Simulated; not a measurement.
System: AlCu₄, space group P2_13 (No. 198).

Structure:
```
Al Cu
1.0
     6.22468    0.00000    0.00000
     0.00000    6.22468    0.00000
     0.00000    0.00000    6.22468
Al Cu
4 16
Direct
  0.43981 0.93981 0.56019
  0.93981 0.56019 0.43981
  0.56019 0.43981 0.93981
  0.06019 0.06019 0.06019
  0.80876 0.30876 0.19124
  0.30876 0.19124 0.80876
  0.19124 0.80876 0.30876
  0.69124 0.69124 0.69124
  0.04722 0.87535 0.70084
  0.29916 0.54722 0.62465
  0.37535 0.79916 0.95278
  0.54722 0.62465 0.29916
  0.79916 0.95278 0.37535
  0.87535 0.70084 0.04722
  0.95278 0.37535 0.79916
  0.70084 0.04722 0.87535
  0.62465 0.29916 0.54722
  0.45278 0.12465 0.20084
  0.20084 0.45278 0.12465
  0.12465 0.20084 0.45278
```

Method: third-order Birch-Murnaghan fit to density functional energies at scaled volumes of the given relaxed cell, shape and atoms relaxed at each volume (as far as symmetry leaves them free); energies count from the fitted minimum; plane waves with PAW datasets, Γ-centred k mesh. Level: PBEsol, no spin polarisation.

| setting | value |
| --- | --- |
| wave cutoff | 420 eV |
| k mesh | 6×6×6 |
| occupations | Gaussian |
| smearing width | 0.1 eV |

Describe the result: the energy above the minimum and pressure against volume. The volume takes the values 10.612, 10.974, 11.336, 11.697, 12.059, 12.421, 12.783, 13.265 Å³/atom.

A third-order Birch–Murnaghan fit gives V0 = 12.06 Å³/atom, B0 = 148 GPa and B′ = 4.7. The energy above the minimum is 102.1 meV/atom at volume 10.612 Å³/atom and 46.3 meV/atom at 13.265 Å³/atom; the lowest computed point is at volume 12.059 Å³/atom (0.0 meV/atom). The pressure falls from 25.55 GPa at volume 10.612 Å³/atom to −11.23 GPa at 13.265 Å³/atom, and changes sign near 12.06 Å³/atom. The solid is metallic at every point.

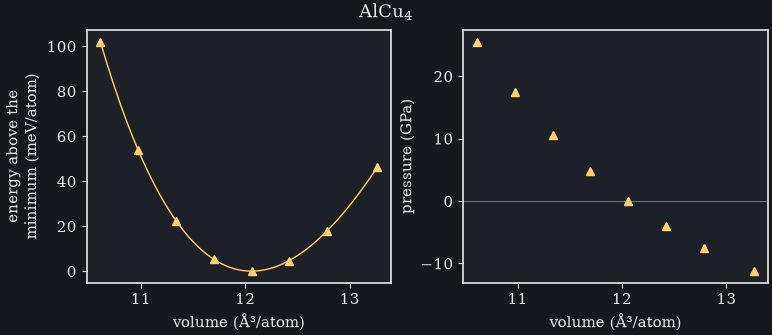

Wall time of the runs with 20 atoms in the input, where recorded: PBEsol relaxation (7 runs), 45 to 79 s each; PBEsol cell relaxation, 2.3 min. They ran on 4 threads of virtual AMD Turin (Zen 5). Launch command: `dft run input.yaml --threads 4 --pin off --max-ram 10240MiB --backend cpu --events-out ev --progress --plain --runs-dir out`. Each time covers all that its run computed. The hosts were shared, and the program was a development build.
